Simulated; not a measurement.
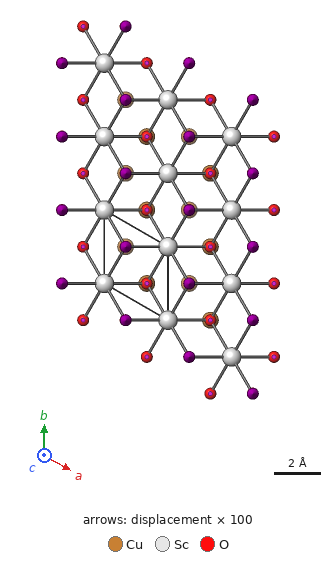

This is a relaxation of solid ScCuO₂ (set up in P6_3/mmc). The starting structure is drawn; purple arrows show the displacements (the part carried along by the change of the cell is left out), 100 times their true length.

Style: ball-and-stick. Shown: the cell of the calculation, repeated 2 × 3 × 1 with one cell outlined, along the c axis.

The start goes back to a measured structure.

All numbers below come from an electronic-structure code, DFT, PAW plane waves, r2SCAN+U. Settings: plane-wave cutoff 500 eV; k-point mesh 8 × 8 × 2; occupations fermi dirac; smearing width 0.1 eV; collinear spin; U = 1.98 eV on Cu d; U = 3.51 eV on O p; cell and atoms relaxed; force threshold 0.03 eV/Å; at most 80 steps.

Atoms of which element are displaced furthest, and by how much?

Oxygen: up to 0.020 Å, against 0.000 Å for scandium.

What did the optimiser do to the structure, and how much energy did it gain?

The largest moves relative to the cell, 0.020 Å, are those of O atoms. Sc and Cu stay in place. The volume changes by −13.4 %, with a = b 3.257 → 3.070 Å (−5.7 %), c 11.497 → 11.204 Å (−2.5 %). Among the contacts that change: Sc–Sc 3.257 → 3.070 Å, O–Sc 2.145 → 2.049 Å, Cu–O 1.841 → 1.774 Å. The space group stays P6_3/mmc (No. 194). The energy rises by 0.568 eV per cell of the calculation in 4 accepted moves (5 points after the start). With the target pressure of 20 GPa, the enthalpy E + pV changes by −1.193 eV per cell of the calculation. Largest force component: 0.081 eV/Å at the start, 0.0031 eV/Å at the end. The pressure goes from −4.72 to 20.01 GPa. At 1 point the geometry stayed and the basis and grid were re-selected for the new cell (energy shift of 10.6 meV per cell of the calculation at most each time).

The run behind this (8 atoms in its input) took 5.2 min of wall time on 2 threads of Arm Neoverse V2, with a peak memory of 1.3 GiB. Command: `dft run input.yaml --threads 2 --pin off --max-ram 4096MiB --backend cpu --events-out ev --progress --plain --runs-dir out`. The host was shared, and the program was a development build.
